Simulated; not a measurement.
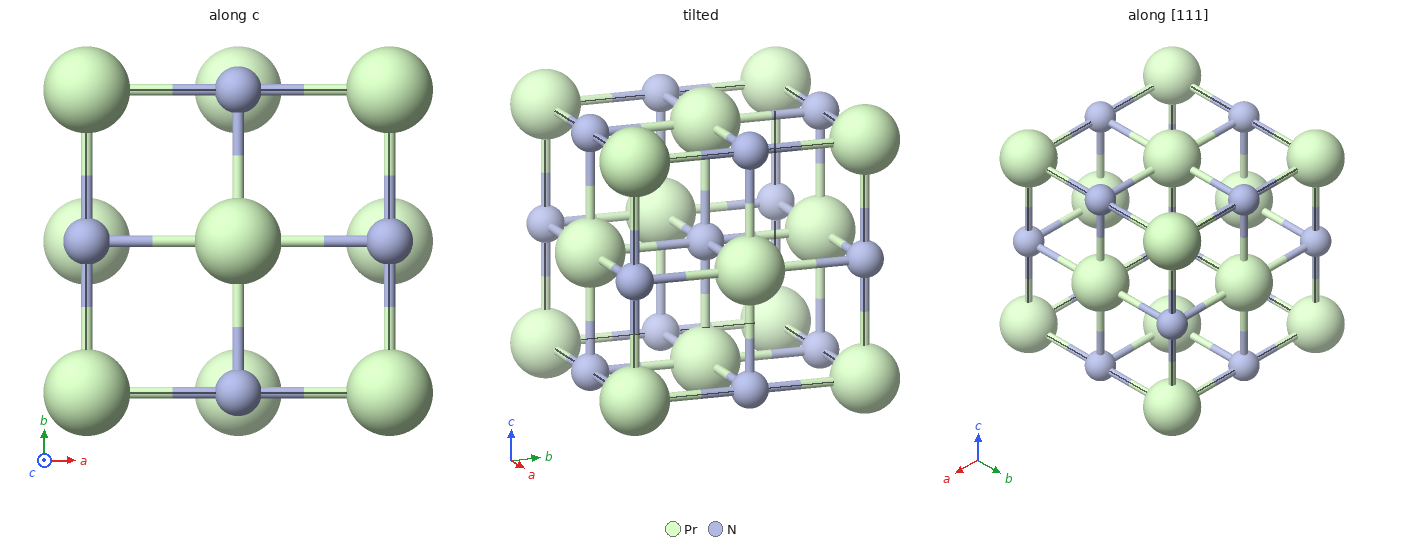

View along the c axis, slightly off an axis and along [111], drawn as a ball-and-stick model. The parallelepiped is the conventional unit cell.

The bonds drawn are N–Pr up to 3.29 Å (cut-off distances).

What composition does the cell have?

PrN. The cell holds 4 Pr, 4 N, counting shared atoms by their share.

State the lattice type.

Face-centred cubic.

State the space group and its number.

Fm-3m (No. 225), with Pr on 4a and N on 4b.

The model was built from a structure as deposited in the Crystallography Open Database. The cell was then strained or its atoms displaced on purpose. It was the input of a calculation with the program.

At this level of theory the cell isn't at rest (stretched, at -9 GPa), so its distances can differ from those at equilibrium, the more so the softer the solid.

The run behind this (2 atoms in its input) took 50 s of wall time on one thread (processor not recorded). Command: `dft run input.yaml --threads 1 --pin off --max-ram 3072MiB --backend cpu --events-out ev --progress --plain --runs-dir out`. The program was a development build.
